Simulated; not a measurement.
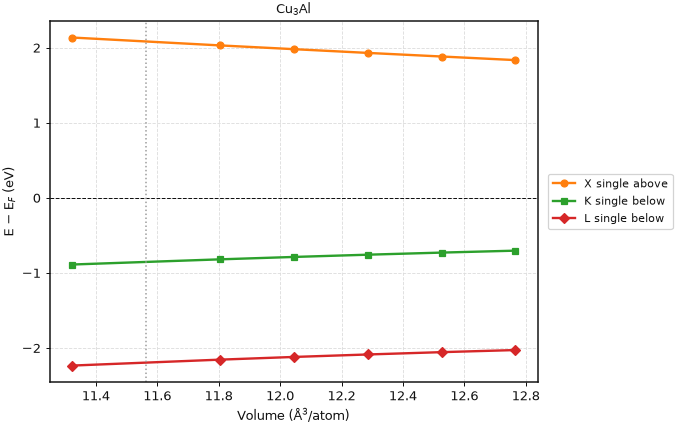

Levels at named k points against volume, from the Fermi level of each run. Each is named by its point, its degeneracy (spin aside) and its side of the Fermi level at the middle volume, where it is the nearest level on that side. One run is left out (dotted line).

System: Cu3Al, space group Fm-3m (No. 225), 4 atoms in the primitive cell. The cell is scaled at fixed shape and fractional positions; at the middle volume, cubic a = 5.776 Å. Computed with an electronic-structure code: PBEsol, all-electron LAPW, no spin polarisation, no spin-orbit coupling, 8×8×8 k mesh, Fermi-Dirac smearing of 0.05 eV.

| volume | X single above (eV) | K single below (eV) | L single below (eV) |
| --- | --- | --- | --- |
| 11.32 Å³/atom | 2.14 | −0.89 | −2.23 |
| 11.80 Å³/atom | 2.03 | −0.82 | −2.15 |
| 12.04 Å³/atom | 1.98 | −0.79 | −2.12 |
| 12.28 Å³/atom | 1.93 | −0.76 | −2.08 |
| 12.53 Å³/atom | 1.88 | −0.73 | −2.05 |
| 12.77 Å³/atom | 1.84 | −0.70 | −2.03 |

**Estimate the levels at 11.56 Å³/atom.**

Fits against the logarithm of the volume give +2.08 eV for X single above, −0.85 eV for K single below and −2.19 eV for L single below. The run gives +2.08, −0.85 and −2.19 eV; the largest miss is under 0.01 eV.

**Does any of these levels cross the Fermi level?**

No: each stays on its side over the whole range; the nearest approach is 0.70 eV.

The cell comes from a database of computed structures, and whether it is the stable form of this composition wasn't checked. The Fermi level is that of this mesh and smearing. The pressure runs from 10 to −8 GPa along the series.

Run times: 7 timed runs behind this (PBEsol single point; inputs of 4 atoms) took 12 to 14 s of wall time each (median 13 s), on 2 threads of Arm Neoverse V2. Launch command: `dft run input.yaml --threads 2 --pin off --max-ram 8192MiB --backend cpu --events-out ev --progress --plain --runs-dir out`. The hosts were shared, and the program was a development build.
